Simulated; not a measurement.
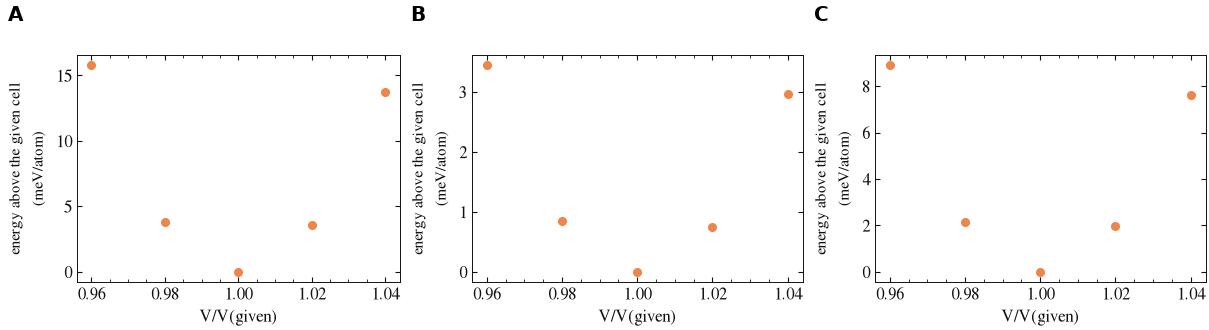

Each panel shows the energy above the given cell against V/V(given) for one of these solids: InAs, F-43m (No. 216), 27.4 Å³/atom; LiF, Fm-3m (No. 225), 7.5 Å³/atom; Si₂Mo, I4/mmm (No. 139), 13.1 Å³/atom.

Computed with an electronic-structure code: plane-wave density functional theory, PAW datasets, Gaussian smearing 0.05 eV: equation of state, the given zero-pressure cell scaled in volume with shape and atoms relaxed (as far as symmetry leaves them free). Level: LDA, no spin polarisation. The state reached is without moments.

Q: Which panel belongs to which solid?

A: A is Si₂Mo (energy above the given cell from 0.00 meV/atom to 15.76 meV/atom); B is LiF (energy above the given cell from 0.00 meV/atom to 3.44 meV/atom); C is InAs (energy above the given cell from 0.00 meV/atom to 8.89 meV/atom).

For InAs, limits of the calculation: no spin-orbit coupling, which matters for these elements.

Time and hardware: 15 of the runs behind this (inputs of 2 to 3 atoms) needed 0.31 to 3.7 s of wall time each (median 0.66 s), on 4 threads of Arm Neoverse V1 or Arm Neoverse V2. The hosts were shared with other jobs. The program was a development build.
